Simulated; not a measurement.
Consider Si₂W.

```
Si W
1.0
     3.20250    0.00000    0.00000
     0.00000    3.20250    0.00000
     0.00000    0.00000    7.81573
Si W
4 2
Direct
  0.00000 0.00000 0.33450
  0.50000 0.50000 0.83450
  0.00000 0.00000 0.66550
  0.50000 0.50000 0.16550
  0.00000 0.00000 0.00000
  0.50000 0.50000 0.50000
```

Space group I4/mmm.

These are results of an electronic-structure code, DFT PBEsol, scalar-relativistic, plane waves, PAW, not measurements.

What can the converged valence pseudo-density and electron localisation function tell about the bonding?

Si–W (2.61 Å): ρ at the midpoint is about 0.42 e/Å³; the ELF peaks at about 0.80 in the valence shell of Si, 0.9 Å from its nucleus, and is about 0.40 at the midpoint.

Does the calculation give a band gap?

It has no gap at the Fermi level in this calculation.

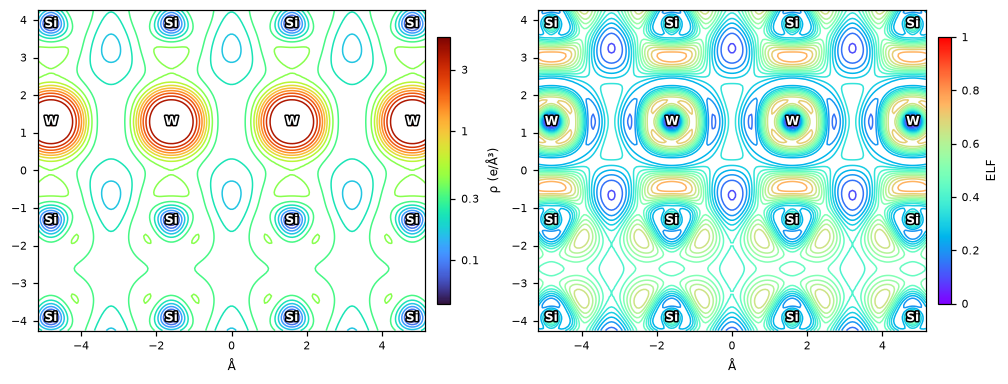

Computed valence pseudo-density and electron localisation function on the (010) plane of the conventional cell, in this order. 

The density is the valence pseudo-density of a PAW calculation; it isn't the true density close to the nuclei.

A run of the PBEsol cell relaxation behind this (3 atoms in its input) needed 1.7 min (wall time) on one thread of Intel Xeon Platinum 8259CL (Skylake/Cascade Lake), with a peak memory of 0.64 GiB. The host was shared with other jobs. The program was a development build.
